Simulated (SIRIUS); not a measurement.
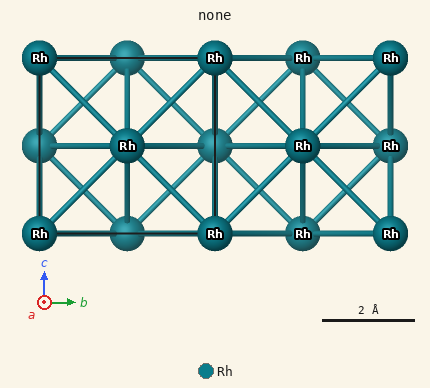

A crystal of Rh (set up in Fm-3m), relaxed (cell and atoms) with several dispersion corrections. The picture shows the result with none. The picture is a ball-and-stick view of the conventional cell (4 times the calculation's cell), repeated 1 × 2 × 1 with one cell outlined, seen along the a axis. Lengths and directions refer to the drawn axes.

Computed with SIRIUS 7.10.0: PBE, dojo-sr-pbe-0.4.1-standard. (plane-wave cutoff 1202 eV; k-point mesh 8 × 8 × 8; occupations fermi-dirac; smearing width 0.05 eV; optimiser BFGS; no spin polarisation)

```json
{"dispersion correction": "D3(BJ)", "volume (Å³/atom)": "?", "a (Å)": "?"}
{"dispersion correction": "none", "volume (Å³/atom)": "14.109", "a (Å)": "3.836"}
{"dispersion correction": "D4", "volume (Å³/atom)": "13.651", "a (Å)": "3.794"}
{"dispersion correction": "D3", "volume (Å³/atom)": "13.690", "a (Å)": "3.797"}
```

**Estimate the missing row from the others, and compare with the calculation.**

With D3(BJ) the volume falls between D3 (13.690) and none (14.109). The calculation gives 13.706 Å³/atom (a = 3.799 Å). In order of volume: D4 < D3 < D3(BJ) < none; the spread is 3.4 %.

Wall time of the runs: PBE+D3 cell relaxation, 25 s; PBE+D3(BJ) cell relaxation, 25 s; PBE cell relaxation, 26 s; PBE+D4 cell relaxation, 27 s. They ran on one thread of Arm Neoverse V2. This isn't a like-for-like benchmark. The hosts were shared with other jobs, which can slow a run.
